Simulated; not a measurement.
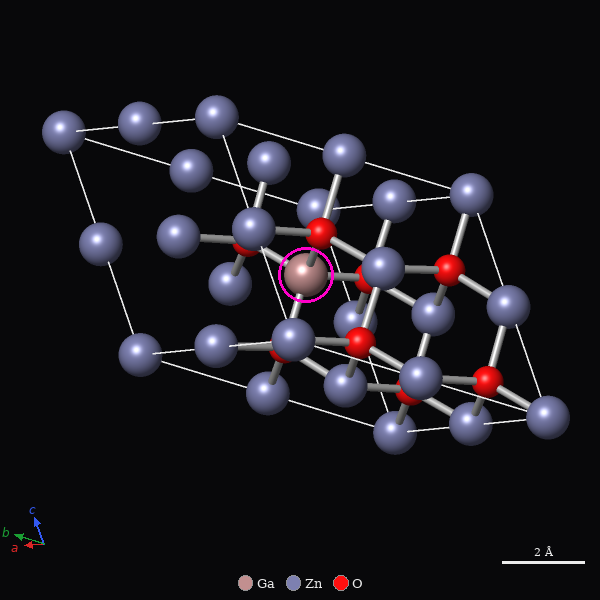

A ball-and-stick rendering, viewed from a general direction. The edges of the supercell are marked. The host is ZnO, in a cell of 16 sites, and the cell carries a charge of +1. A ring marks the defect's site.

**What kind of defect was put in?**

Gallium on a zinc site (a substitutional impurity). It is bonded to four O in a tetrahedral arrangement at about 1.9 Å.

The atoms were relaxed in the host's cell with DFT PBE, scalar-relativistic, plane waves, PAW.

Timing: the PBE relaxation behind this (16 atoms in its input) needed 6.8 s of wall time on 4 threads of Arm Neoverse V2, with a peak memory of 0.64 GiB. The machine was shared, and the program was a development build.
